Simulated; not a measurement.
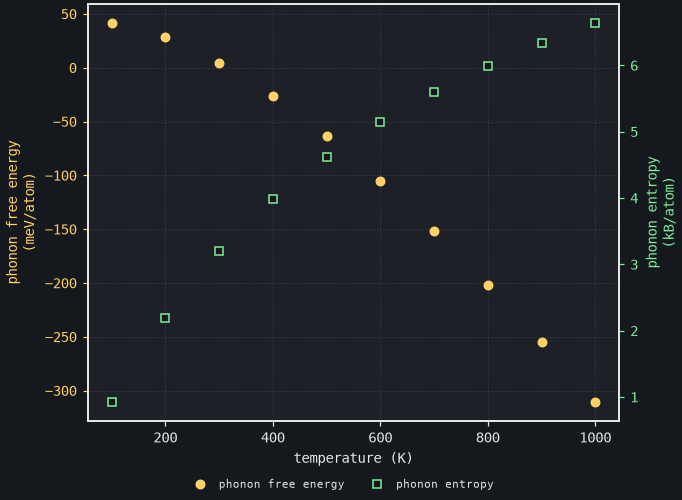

The plot gives the computed phonon free energy and phonon entropy against temperature for LiMnAs, space group P4/nmm (No. 129).

Cell as given: a = 3.815 Å, b = 3.815 Å, c = 6.140 Å, α = 90.00°, β = 90.00°, γ = 90.00°; 6 atoms.

How it was computed, with an electronic-structure code: plane-wave density functional theory, PAW datasets, Gaussian smearing 0.15 eV: harmonic lattice thermodynamics at fixed volume from displacements in the supercell given; kB is Boltzmann's constant. Level: PBEsol, collinear spin. The state reached is ferromagnetic.

PAW set soft_2; wave cutoff 420 eV; symmetry use detected; k mesh of unit cell 10×10×6; supercell (2, 2, 1).

Question: How does the phonon free energy vary with temperature?

Answer: It falls from 42 meV/atom at temperature 100 K to −311 meV/atom at 1000 K.

Question: How does the phonon entropy vary with temperature?

Answer: It rises from 0.921 kB/atom at temperature 100 K to 6.643 kB/atom at 1000 K.

Keep in mind: a known weakness of the program can leave such a cell on a higher state; a metal or a gap under 0.1 eV, low and unstable modes depend on mesh and smearing; the saved state is not the lowest.

The computed values:

```json
{"temperature (K)": "100", "phonon free energy (meV/atom)": "42", "phonon entropy (kB/atom)": "0.921"}
{"temperature (K)": "200", "phonon free energy (meV/atom)": "28", "phonon entropy (kB/atom)": "2.196"}
{"temperature (K)": "300", "phonon free energy (meV/atom)": "5", "phonon entropy (kB/atom)": "3.203"}
{"temperature (K)": "400", "phonon free energy (meV/atom)": "-26", "phonon entropy (kB/atom)": "3.986"}
{"temperature (K)": "500", "phonon free energy (meV/atom)": "-64", "phonon entropy (kB/atom)": "4.617"}
{"temperature (K)": "600", "phonon free energy (meV/atom)": "-106", "phonon entropy (kB/atom)": "5.142"}
{"temperature (K)": "700", "phonon free energy (meV/atom)": "-152", "phonon entropy (kB/atom)": "5.592"}
{"temperature (K)": "800", "phonon free energy (meV/atom)": "-202", "phonon entropy (kB/atom)": "5.984"}
{"temperature (K)": "900", "phonon free energy (meV/atom)": "-255", "phonon entropy (kB/atom)": "6.331"}
{"temperature (K)": "1000", "phonon free energy (meV/atom)": "-311", "phonon entropy (kB/atom)": "6.643"}
```

The PBEsol phonon run behind this needed 32 min of wall time on 4 threads of Arm Neoverse V2, with a peak memory of 5.9 GiB. Command: `dft run input.yaml --threads 4 --pin off --max-ram 7168MiB --backend cpu --events-out ev --progress --plain --runs-dir out`. The host was shared with other jobs. The program was a development build.
